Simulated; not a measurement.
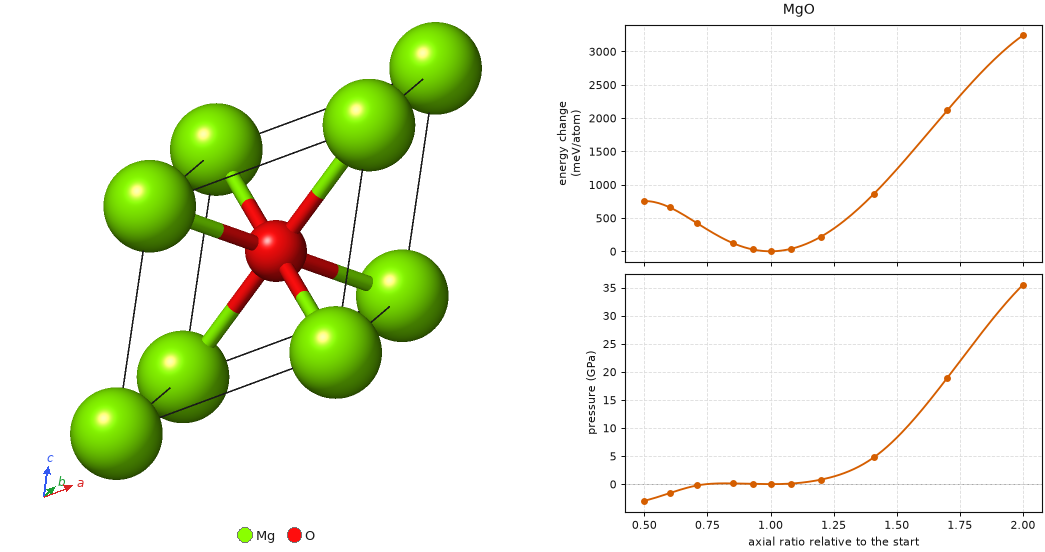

Computed with an electronic-structure code: deformation of a crystal at fixed volume, lengths along the axis scaled against those across it, fractional coordinates fixed, by plane-wave density functional theory with PAW datasets, free energies less that of the undisturbed cell, pressure positive in compression; scalar-relativistic. Level: PBE, no spin polarisation.

wave cutoff 420 eV; k mesh 10×10×10; occupations Gaussian; smearing width 0.05 eV; k shift (0, 0, 0) (mesh steps); start relaxed; path trigonal; axis direction (0.5774, 0.5774, 0.5774) (Cartesian unit vector).

The given structure:
```
CELL_PARAMETERS angstrom
0.00000 2.12692 2.12692
2.12692 0.00000 2.12692
2.12692 2.12692 0.00000
ATOMIC_POSITIONS crystal
Mg 0.00000 0.00000 0.00000
O 0.50000 0.50000 0.50000
```

Energy change and pressure against relative axial ratio for MgO, space group Fm-3m (No. 225). The cell is drawn beside the plot.

The energy change is 753 meV/atom at relative axial ratio 0.50 and 3242 meV/atom at 2.00; the lowest computed point is at relative axial ratio 1.00 (0 meV/atom). The pressure goes from −3.0 GPa at relative axial ratio 0.50 to 35.5 GPa at 2.00, not monotonically, and changes sign near 0.80.

Note: gap closes along the scan on a mesh chosen for the insulator; no spin polarisation, a magnetic state may lie lower.

Timing: 11 of the runs behind this (PBE single point; inputs of 2 atoms) took 1.4 to 4.1 s of wall time each (median 3 s), on one thread of Arm Neoverse N1. Launch command: `dft run input.yaml --threads 1 --pin off --max-ram 2560MiB --backend cpu --events-out ev --progress --plain --runs-dir out`. The hosts were shared, so the times are rough. The program was a development build.
